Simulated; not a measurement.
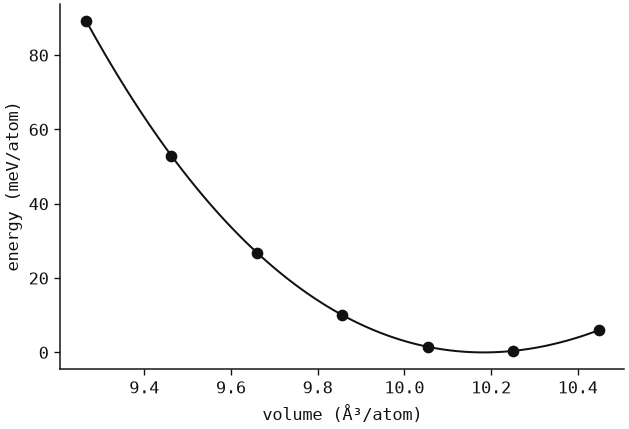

The figure shows the energy against volume for Fe, space group P6_3/mmc (No. 194).

Structure:
```cif
data_structure
_symmetry_space_group_name_H-M 'P 1'
_symmetry_Int_Tables_number 1
_cell_length_a 2.4342
_cell_length_b 2.4342
_cell_length_c 3.8419
_cell_angle_alpha 90.000
_cell_angle_beta 90.000
_cell_angle_gamma 120.000
_cell_volume 19.71
loop_
_atom_site_label
_atom_site_type_symbol
_atom_site_fract_x
_atom_site_fract_y
_atom_site_fract_z
_atom_site_occupancy
Fe1 Fe 0.66667 0.33333 0.75000 1
Fe2 Fe 0.33333 0.66667 0.25000 1
```

How it was computed, with an electronic-structure code: plane-wave DFT, collinear spins; energies at scaled volumes of the given cell, shape and fractions fixed, counted from the fit's minimum, third-order Birch-Murnaghan fit. Level: BPBE, collinear spin.

k mesh 12×12×7; occupations Fermi–Dirac; smearing width 0.05 eV; potentials built-in PAW; wave cutoff 420 eV; density cutoff 1680 eV.

From this curve and the settings, what does the calculation give for the pressure at the same points?

The pressure falls from 34.04 GPa at volume 9.27 Å³/atom to −7.05 GPa at 10.45 Å³/atom, and changes sign near 10.19 Å³/atom.

```
volume (Å³/atom)  pressure (GPa)
            9.27           34.04
            9.46           25.21
            9.66           17.29
            9.86           10.19
           10.05            3.81
           10.25           -1.91
           10.45           -7.05
```

Limits of the calculation: the functional was run on potentials made for another functional; the atomic fractions, and in a volume scan the shape, are frozen while scaling, which makes layered, chain and framework solids too stiff.

The BPBE equation of state behind this (2 atoms in its input) needed 22 s (wall time) on 2 threads of Arm Neoverse V2. The host was shared, and the program was a development build.
